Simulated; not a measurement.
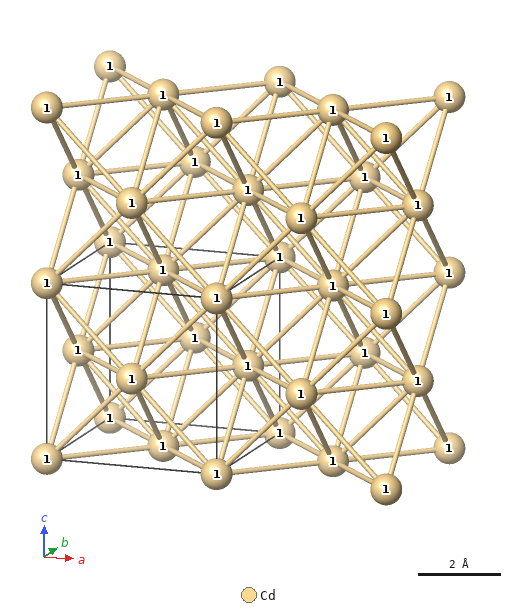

The starting point is a symmetric starting cell of Cd. The picture is a ball-and-stick view of the conventional cell (4 times the calculation's cell), repeated 2 × 1 × 2 with one cell outlined, seen slightly off an axis. Lengths and directions refer to the drawn axes.

All numbers below come from an electronic-structure code, DFT PBEsol, scalar-relativistic, plane waves, PAW. Set-up: plane-wave cutoff 420 eV; k-point mesh 16 × 16 × 16; occupations gaussian; smearing width 0.1 eV; no spin polarisation.

Now this is done to it. All lengths are scaled by +4.9 % (volume +15.4 %), the atoms keeping their fractional coordinates. No relaxation follows. The starting cell wasn't computed here and needn't be at equilibrium, so the pressure needn't be due to the change alone.

Input
```yaml
crystal:
  lattice:
    - [0.0, 2.3267947248, 2.3267947248]
    - [2.3267947248, 0.0, 2.3267947248]
    - [2.3267947248, 2.3267947248, 0.0]
  atoms:
    - { symbol: Cd, position: [0.0, 0.0, 0.0] }
basis:
  ecutwfc: 420
kpoints:
  mp_grid: { grid: [16, 16, 16] }
hamiltonian:
  xc: pbesol
scf:
  occupations: { method: gaussian, width: 0.1 }
output:
  forces: true
  stress: true
  eigenvalues: true
  populations: true
```

Command:
```bash
dft run input.yaml --threads 1 --pin off --max-ram 1331MiB --backend cpu --events-out ev --progress --plain --runs-dir out
```

What does the calculation give for the changed structure?

Answer. The pressure is −6.2 GPa (not all of it need come from the change, since the unchanged cell can be under pressure at this level too). All forces vanish by symmetry. Among the bonded contacts that change: Cd–Cd 3.137 → 3.291 Å. The space group stays Fm-3m (No. 225).

Drawn alike, the variant:

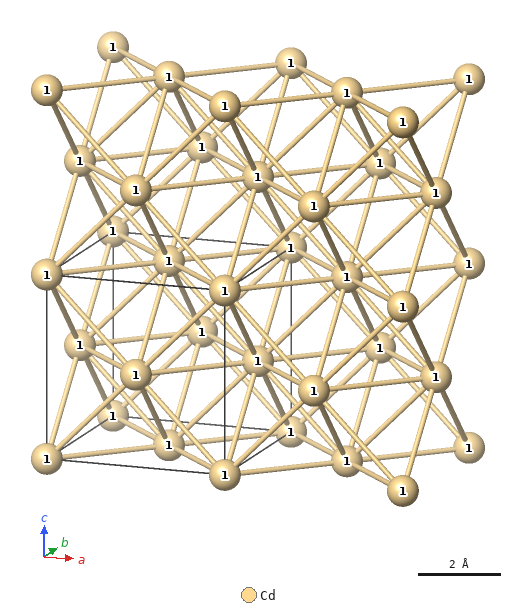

Time and hardware: the PBEsol single point behind this took 6.7 s on one thread (processor not recorded). The program was a development build.
